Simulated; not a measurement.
# BAs: 7 runs along one coordinate

System: BAs (2 atoms in the cell).
Method: DFT r2SCAN, scalar-relativistic, plane waves, PAW, no spin polarisation.

The 7 runs differ only in the geometry, by a strain of the cell at fixed fractional positions. Against run 4, the strain is εxx = −0.99 η and εyy = η. The structure derives from an entry of the Crystallography Open Database.

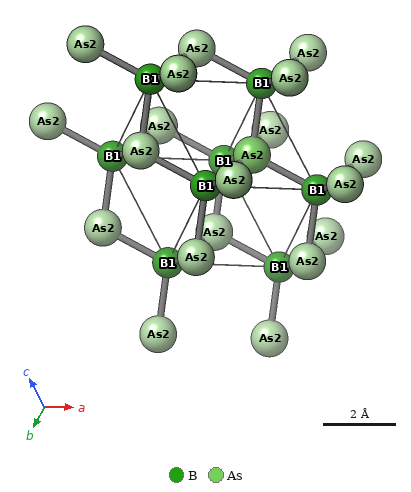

Figure 1. The structure of run 4 (ball-and-stick view of the reduced cell, seen at an oblique angle; neighbours outside the cell are drawn fainter; atoms are numbered from 1 in the order of the input). An atom can appear more than once, as a periodic image.

### Input of run 4
```yaml
crystal:
  lattice:
    - [0.0, 2.37058625, 2.3885]
    - [2.40641375, 0.0, 2.3885]
    - [2.40641375, 2.37058625, 0.0]
  atoms:
    - { symbol: B, position: [0.0, 0.0, 0.0] }
    - { symbol: As, position: [0.75, 0.75, 0.75] }
basis:
  ecutwfc: 500
kpoints:
  mp_grid: { grid: [10, 10, 10] }
hamiltonian:
  xc: r2scan
scf:
  occupations: { method: gaussian, width: 0.05 }
output:
  forces: true
  stress: true
  eigenvalues: true
```

Command:
```bash
dft run input.yaml --threads 1 --pin off --max-ram 2560MiB --backend cpu --events-out ev --progress --plain --runs-dir out
```

Run 6 differs from it as follows:
```diff
-    - [0.0, 2.37058625, 2.3885]
-    - [2.40641375, 0.0, 2.3885]
-    - [2.40641375, 2.37058625, 0.0]
+    - [0.0, 2.412385, 2.3885]
+    - [2.364615, 0.0, 2.3885]
+    - [2.364615, 2.412385, 0.0]
```

### Results, with one run withheld

```tsv
run	strain parameter η (%)	free energy per atom, from the lowest run given (meV)	pressure (GPa)	gap on the mesh (eV)
1	−1.0076	5.72	0.65	0.95
2	−0.7557	4.17	0.64	1.01
3	−0.5038	2.86	0.63	1.07
4	0.0000	0.95	0.62	1.19
5	0.5038	0.00	0.61	1.31
6	1.7632	?	?	?
7	2.7708	7.51	0.67	0.89
```

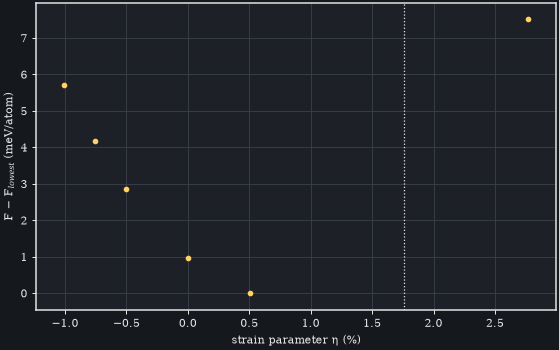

Figure 2. Free energy per atom of the runs given; the dotted line marks run 6.

Estimate the energy of run 6 from the others.

A cubic polynomial in the coordinate, fitted to the 6 runs given, misses them by under 0.01 meV per atom. With x = η − 0.1679, it reads F = 0.52828 − 2.2061 x + 1.8799 x² − 0.00070269 x³ (meV per atom). At run 6 it gives 1.79 meV per atom, and the run itself gives 1.79. The fit has its minimum at η = 0.7549 %. The gap on the mesh lies between 0.89 eV (run 7) and 1.31 eV (run 5); run 6 has 1.13 eV. These are gaps of this functional on this mesh, which can miss the band edges; they aren't the measured gap.

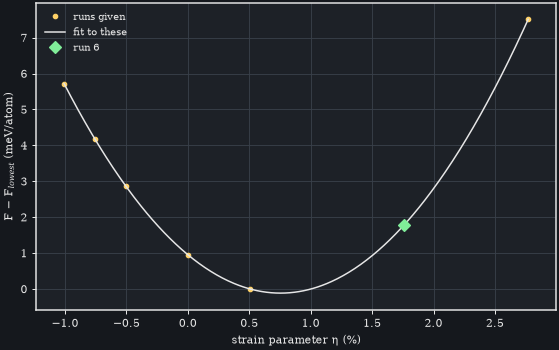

Figure 3. The fit and the withheld run.

### Output, shortened to warnings, some set-up lines, iterations and results (run 6)
```
Basis set: ecut = 500 eV, 701 PW (Γ), exchange–correlation on 100×100×100 points (64 copies of the dense FFT grid, shifted against one another)
Symmetry: 4 space group operations
k-points: 171 of 1000 (time reversal used)
Initial density: superposition of atomic densities (neutral atoms: chi_scale 0, normalization atom), corrected by the library's trained network
[...]
SCF iter   1: F=—  HF=-5021.313104 eV  |F-HF|=—  |Δ(HF+E_count)|=         —  Δρ=5.88e-3  dr2=1.04e-2  dr2_τ=9.54e-2  ethr=1.77e-3  ⟨swp⟩=5.5  Hψ=12982  notcnv=0
SCF iter   2: F=—  HF=-5021.337519 eV  |F-HF|=—  |Δ(HF+E_count)|=   2.44e-2  Δρ=2.43e-3  dr2=8.57e-4  dr2_τ=1.13e-4  ethr=5.79e-5  ⟨swp⟩=2.0  Hψ=5814  notcnv=0
SCF iter   3: F=—  HF=-5021.337598 eV  |F-HF|=—  |Δ(HF+E_count)|=   7.94e-5  Δρ=1.31e-3  dr2=2.10e-4  dr2_τ=3.19e-6  ethr=4.76e-6  ⟨swp⟩=2.0  Hψ=3758  notcnv=0
SCF iter   4: F=—  HF=-5021.337661 eV  |F-HF|=—  |Δ(HF+E_count)|=   6.25e-5  Δρ=1.36e-4  dr2=2.42e-6  dr2_τ=1.12e-7  ethr=1.16e-6  ⟨swp⟩=1.0  Hψ=2223  notcnv=0
SCF iter   5: F=—  HF=-5021.337661 eV  |F-HF|=—  |Δ(HF+E_count)|=   1.53e-8  Δρ=1.98e-5  dr2=4.75e-8  dr2_τ=2.10e-9  ethr=1.34e-8  ⟨swp⟩=2.1  Hψ=2679  notcnv=0
SCF iter   6: F=-5021.337661 eV  HF=-5021.337661 eV  |F-HF|=6.78e-10  |Δ(HF+E_count)|=   3.58e-9  Δρ=7.05e-6  dr2=9.18e-9  dr2_τ=2.88e-10  ethr=2.64e-10  ⟨swp⟩=2.3  Hψ=7979  …
SCF 1 converged in 6 iterations: F = -5021.337661 eV  dr2 = 9.18e-9
SCF converged after 6 iterations
Free energy (F): -5021.337661 eV
Harris-Foulkes:  -5021.337661 eV  (|F-HF|=6.78e-10)
Internal energy: -5021.337661 eV  (E = F + TS)
E sigma→0 (E₀):  -5021.337661 eV
Fermi energy:    11.706706 eV
--- Per-component energies (eV) ---
  E_band       = -222.619613
  E_kinetic    = 151.604330
  E_local      = -1694.195588  (includes V_loc(G=0)·N_el)
  E_nonlocal   = -657.619168
  E_hartree    = 941.045803
  E_xc         = -105.676084
  E_vxc        = -125.651806  (∫ρ·V_xc dr)
  E_paw        = -1929.159670  (= ΣΔE_a)
  E_vpaw       = 214.898919  (= ΣTr[D̂ρ^β])
  E_aug_tail   = -0.000007  (compensation charges beyond the density's cutoff)
  E_vtau       = 6.250615  (kinetic-family band-sum trace: ∫τ·v_τ [+ j·A + Jᵃ·Aᵃ] dr)
  E_ewald      = -1725.861428
  E_core_change = -1.475850  (= ΣΔE_core)
  E_smearing   = -0.000000  (= −TS)
  E_closure    = -0.000000  (closes the sum)
  Σ components = -5021.337661   (vs F -5021.337661, Δ=0.00e0)
--- Forces (eV/Å), atoms counted from 1 ---
  atom   1  B      0.00000000     0.00000000     0.00000000
  atom   2  As     0.00000000     0.00000000     0.00000000
  max |Σ_I F_I| component: 4.61e-16 eV/Å
--- Stress (GPa, compression-positive) ---
        2.832679       0.000000      -0.000000
        0.000000      -1.642572      -0.000000
       -0.000000      -0.000000       0.683389
  P = ⅓ Tr σ = 0.6245 GPa (6.245 kbar)
```

Timing: 7 timed runs behind this (r2SCAN single point; inputs of 2 atoms) took 7.8 to 12 s of wall time each (median 8.4 s), on one thread of Intel Xeon Platinum 8488C (Sapphire Rapids). The hosts were shared with other jobs. The program was a development build.
